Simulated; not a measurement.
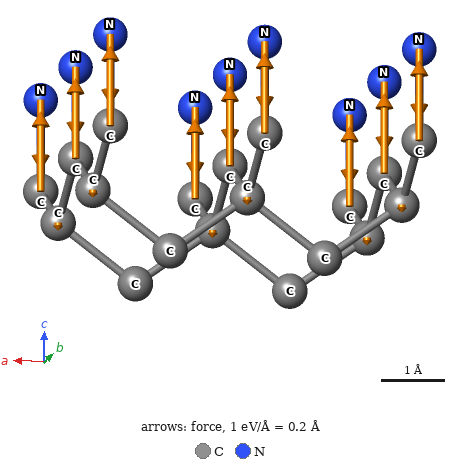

Starting geometry of a slab of composition C10N (cut from the Fd-3m phase) with the computed forces as orange arrows. The picture is a ball-and-stick view of the atoms within 4.2 Å of the atom that moves most (axes of the 3 × 3 repeat of the cell, outlined in the plane, without the vacuum), seen from a free direction.

Case: N put at a top C site. The slab is the (1 0 0) face of C with N on it. 5 atoms are held fixed.

These are results of DFT PBEsol, scalar-relativistic, plane waves, PAW, not measurements.

Input file:
```yaml
crystal:
  lattice:
    - [2.5129226041, 0.0, 0.0]
    - [0.0, 2.5129226041, 0.0]
    - [0.0, 0.0, 26.9960707628]
  atoms:
    - { symbol: C, position: [0.0, 0.5, 0.3148606356] }
    - { symbol: C, position: [0.0, 0.0, 0.347771066] }
    - { symbol: C, position: [0.5, 0.0, 0.3806814963] }
    - { symbol: C, position: [0.5, 0.5, 0.4135919267] }
    - { symbol: C, position: [0.0, 0.5, 0.4465023571] }
    - { symbol: C, position: [0.0, 0.0, 0.4793568512] }
    - { symbol: C, position: [0.5, 0.0, 0.512420033] }
    - { symbol: C, position: [0.5, 0.5, 0.5448955816] }
    - { symbol: C, position: [0.0, 0.5, 0.579092942] }
    - { symbol: C, position: [0.0, 0.0, 0.60810642] }
    - { symbol: "N", position: [0.0, 0.0, 0.662929213], spin: 3.0 }
basis:
  ecutwfc: 420
kpoints:
  mp_grid: { grid: [11, 11, 1] }
hamiltonian:
  xc: pbesol
scf:
  occupations: { method: gaussian, width: 0.05 }
output:
  forces: true
  eigenvalues: true
  populations: true
  write_density: true
  write_potential: true
  elf: true
  volumetric_format: npy
magnetization:
  spin_polarized: true
relax:
  adjacent_minimum: "off"
  f_tol: 0.03
  max_steps: 70
  constraints: [{ sites: [0, 1, 2, 3, 4] }]
efield:
  axis: 3
  dipole_correction: true
  ramp_width: 0.04
```

Launched with:
```bash
dft run input.yaml --threads 2 --pin off --max-ram 5120MiB --backend cpu --events-out ev --progress --plain --runs-dir out
```

Question: What follows when this structure is relaxed?

Answer: It isn't relaxed: the largest force vector, on C10, is 6.52 eV/Å. The atoms end up moving mostly along the starting forces (cosine between the two patterns 0.89). The largest move is that of N11, 0.17 Å along the normal (−c). By element the largest moves are N 0.17 Å, C 0.07 Å. The cell doesn't change. Near-neighbour distances that change, for instance: C10–N11 1.480 → 1.243 Å, C9–C10 1.481 → 1.529 Å, C8–C9 1.559 → 1.543 Å. Among the angles between lasting bonds that change: C10–C9–C10 116.1° → 110.5°, C9–C10–N11 121.9° → 124.7°. After 5 accepted moves (6 points after the start) the energy has fallen by 1.051 eV per cell of the calculation. The largest force component left free by the constraints goes from 6.5 to 0.0017 eV/Å. The line search rejected the trial step at point 2 of the run, counted from 0. The program noted that the starting moments weren't kept.

Limits of the set-up: the periodic images lie only 2.5 Å apart, so the values are limited by the cell's size.

Timing: the PBEsol relaxation behind this (11 atoms in its input) took 6.6 min on 2 threads of Arm Neoverse V2, with a peak memory of 0.63 GiB. The host was shared, and the program was a development build.
